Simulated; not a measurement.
Co (Fm-3m, No. 225): the input geometry of a calculation.

```
Co
1.0
     3.61020    0.00000    0.00000
     0.00000    3.61020    0.00000
     0.00000    0.00000    3.61020
Co
4
Direct
  0.00000 0.00000 0.00000
  0.00000 0.50000 0.50000
  0.50000 0.00000 0.50000
  0.50000 0.50000 0.00000
```

Q: What will a Z-contrast image along [210] show? The image is simulated as a sum over atoms of Z^1.6, blurred by a 0.50 Å probe (no channelling). The display is stretched by a gamma of 0.8; percentages refer to the linear signal. Shot noise and a slight drift were added.

A: The columns repeat on a rectangular net of 0.81 × 1.81 Å (plane group p2mm). All columns are alike (Co). The shortest distance between visible columns is 0.81 Å in projection. Along the beam the structure repeats every 8.07 Å (by the cell; the image doesn't show it).

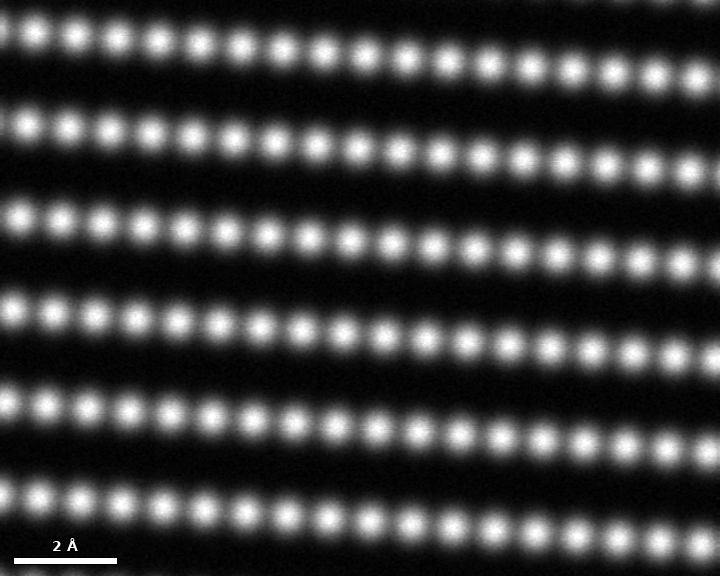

The simulated image.

Timing: the run behind this (2 atoms in its input) took 6.4 s of wall time on 2 threads (processor not recorded). The program was a development build.
